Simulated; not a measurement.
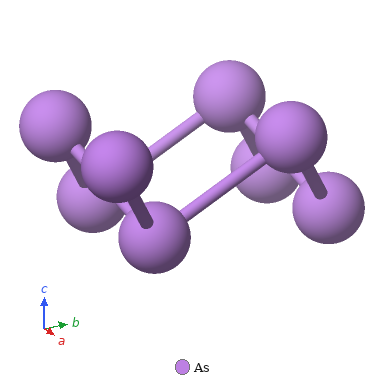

System: As (a slab or sheet, periodic in two directions). The picture shows the slab (repeated in the plane, vacuum cut away).

Starting cell:
```xyz
2
Lattice="3.5716 0.0000 0.0000 -1.7858 3.0931 0.0000 0.0000 0.0000 28.5742" Properties=species:S:1:pos:R:3 pbc="T T T"
As    0.0000    2.0621   13.5885
As    1.7858    1.0310   14.9857
```

One of the inputs:
```
crystal:
  lattice:
    - [3.6430563119, 0.0, 0.0]
    - [-1.8215281559, 3.093116974, 0.0]
    - [0.0, 0.0, 28.5742411176]
  atoms:
    - { symbol: As, position: [0.3333333333, 0.6666666667, 0.4755450769] }
    - { symbol: As, position: [0.6666666667, 0.3333333333, 0.5244549231] }
  periodic: [true, true, false]
basis:
  ecutwfc: 420
kpoints:
  mp_grid: { grid: [9, 9, 1] }
  band_path:
    path:
      - [0, 0, 0]
      - [0.5, 0, 0]
      - [0.3333333333333, 0.3333333333333, 0]
      - [0, 0, 0]
    npoints: 8
hamiltonian:
  xc: pbe
  dispersion: d3bj
scf:
  occupations: { method: gaussian, width: 0.02 }
output:
  forces: true
  stress: true
  eigenvalues: true
  write_density: true
  write_potential: true
  elf: true
  volumetric_format: npy
relax:
  adjacent_minimum: "off"
  f_tol: 0.01
  max_steps: 40
```

Run as:
```bash
dft run input.yaml --threads 1 --pin off --max-ram 3072MiB --backend cpu --events-out ev --progress --plain --runs-dir out
```

Computed with an electronic-structure code: a free-standing sheet under strain in its plane, atoms relaxed at each strain, energy counts from the given unstrained cell, the sheet is isolated along c, plane waves with PAW datasets, Γ-centred k mesh. Level: PBE with D3(BJ), no spin polarisation.

- wave cutoff: 420 eV
- k mesh: 9×9×1
- occupations: Gaussian
- smearing width: 0.02 eV
- boundary: isolated
- strain kind: along x

Describe the result: the energy change against strain. The strain takes the values −2, 0, 2, 5 %.

The energy rises on both sides of the starting structure, which is therefore the lowest of these points. The energy change is 7.94 meV/cell at strain −2 % and 42.20 meV/cell at 5 %; the lowest computed point is at strain 0 % (0.00 meV/cell), and no other minimum shows among the points.

```csv
strain (%),energy change (meV/cell)
-2,7.94
0,0.00
2,7.29
5,42.20
```

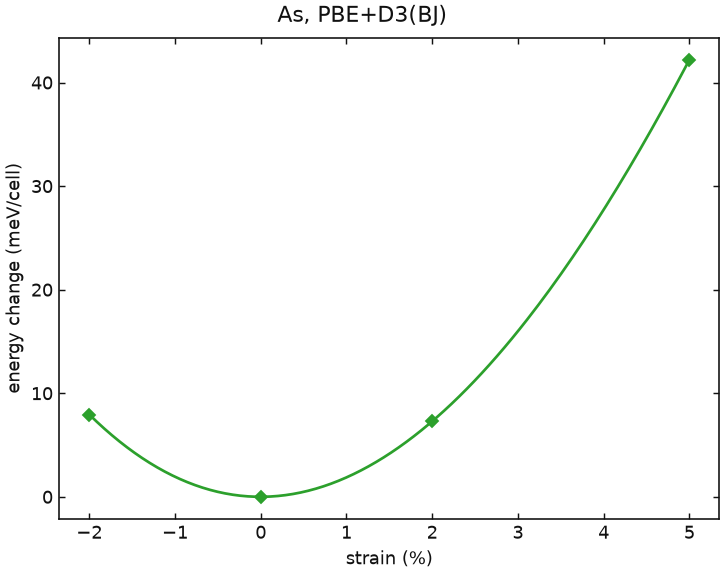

Caveats: odd k mesh can miss points on the zone edge.

Wall times with 2 atoms in the input: PBE+D3(BJ) cell relaxation, 23 s; PBE+D3(BJ) relaxation (3 runs), 35 to 54 s each. They ran on one thread (processor not recorded). The times give a sense of scale, and aren't a controlled comparison. The program was a development build.
